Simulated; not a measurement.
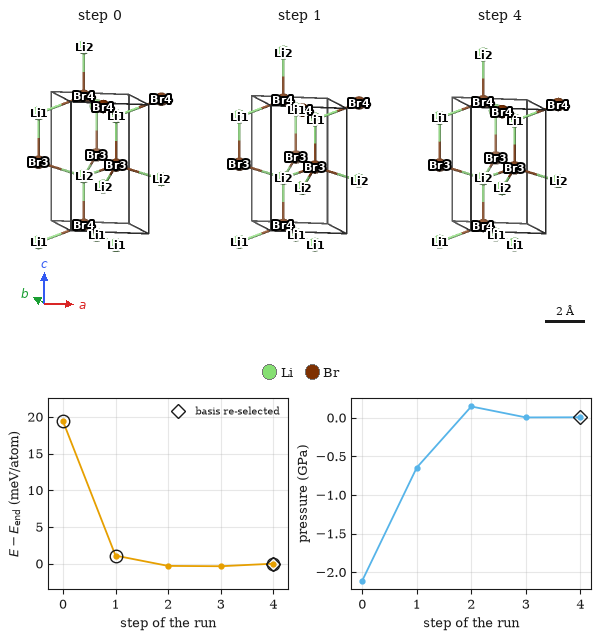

Frames of a relaxation of solid LiBr (built on the database structure type), marked on the history of the run. Style: ball-and-stick. Shown: the cell of the calculation, slightly off an axis.

Computed with DFT, LDA, plane waves, PAW. Settings: plane-wave cutoff 420 eV; k-point mesh 6 × 6 × 4; occupations fermi dirac; smearing width 0.02 eV; no spin polarisation; cell and atoms relaxed; force threshold 0.005 eV/Å.

### What happens along the run?

The largest moves relative to the cell, 0.005 Å, are those of Li1, Li2, Br3 and Br4. Li2 goes along +c. By element the largest moves are Li 0.005 Å, Br 0.005 Å. The drawn cell changes as follows: a = b 4.189 → 4.046 Å (−3.4 %), c 6.750 → 6.481 Å (−4.0 %); the volume changes by −10.4 %. Near-neighbour distances that change, for instance: Li1–Br3 2.559 → 2.467 Å, Li1–Br4 2.553 → 2.461 Å. The space group stays P6_3mc (No. 186). After 3 accepted moves (4 points after the start) the energy has fallen by 19.4 meV per atom. The pressure goes from −2.11 to 0.01 GPa. The SCF was repeated once at an unchanged geometry on a basis and grid sized afresh for the cell, which shifted the energy by 0.3 meV per atom at most. The run took 4.7 s on 2 threads of AMD EPYC 7R13 Processor (Zen 3), on a shared host, peak memory 0.51 GiB. Energy changes below include the shifts from bases selected anew. From step 0 to 1: volume −7.9 %, energy −18.3 meV per atom. From step 1 to 4: volume −2.8 %, energy −1.1 meV per atom.

| step | E − E(0), meV/atom | largest force component, eV/Å | pressure, GPa | volume, Å³/atom | note |
| --- | --- | --- | --- | --- | --- |
| 0 | 0.00 | 0.0001 | -2.11 | 25.648 |  |
| 1 | -18.34 | 0.0016 | -0.65 | 23.630 |  |
| 2 | -19.74 | 0.0012 | 0.15 | 22.838 |  |
| 3 | -19.78 | 0.0008 | 0.00 | 22.969 |  |
| 4 | -19.44 | 0.0008 | 0.01 | 22.969 | same geometry, new basis |
